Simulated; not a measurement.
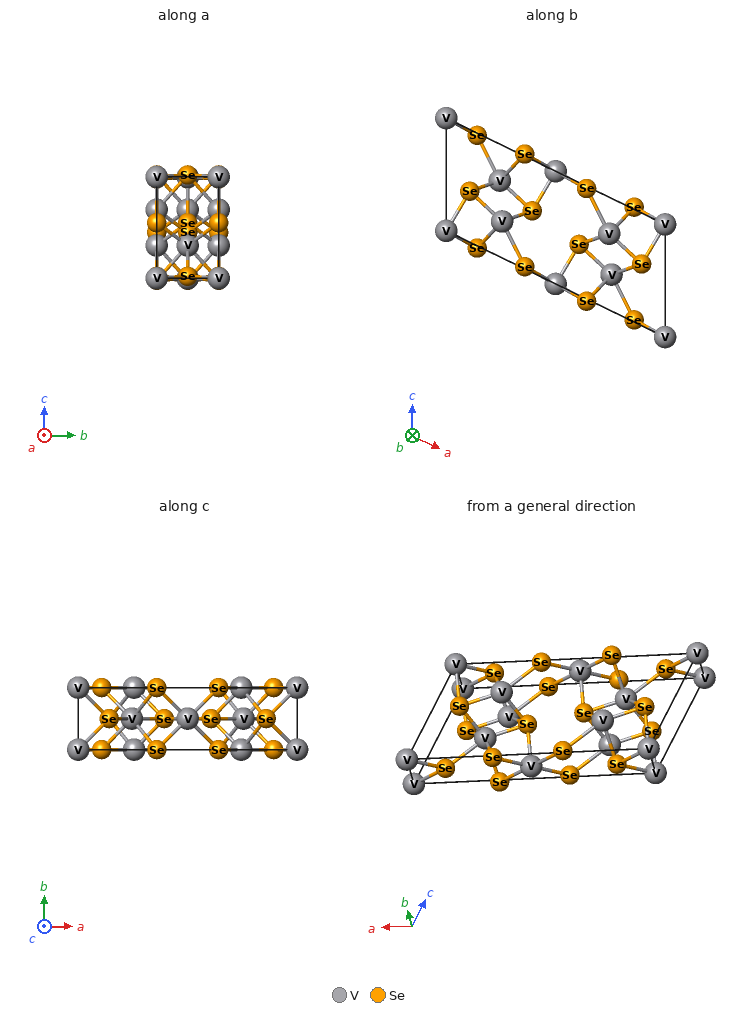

Shown here is a ball-and-stick view of the crystal, taken along the a axis, along the b axis, along the c axis and from a general direction. Thin lines show the conventional unit cell, with boundary atoms drawn in all their periodic places.

Cell dimensions are a = 13.35 Å, b = 3.40 Å, c = 6.19 Å, α = 90.00°, β = 115.90°, γ = 90.00°.

> Count the atoms and give the formula.

V3Se4. The cell holds 6 V, 8 Se, counting shared atoms by their share.

> Identify the Bravais lattice.

Base-centred monoclinic.

> Name the space group.

C2/m (No. 12), with V on 2a, V on 4i, Se on 4i and Se on 4i.

> In how many dimensions do the bonds extend?

The bonds build a three-dimensional framework.

Its origin is a structure as deposited in the Crystallography Open Database. What is shown is the relaxed result from the program, DFT PBE, scalar-relativistic, plane waves, PAW.

Run time: the PBE cell relaxation behind this (7 atoms in its input) needed 24 min on 4 threads of AMD EPYC (Zen 3), with a peak memory of 3.2 GiB. The host was shared with other jobs. The program was a development build.
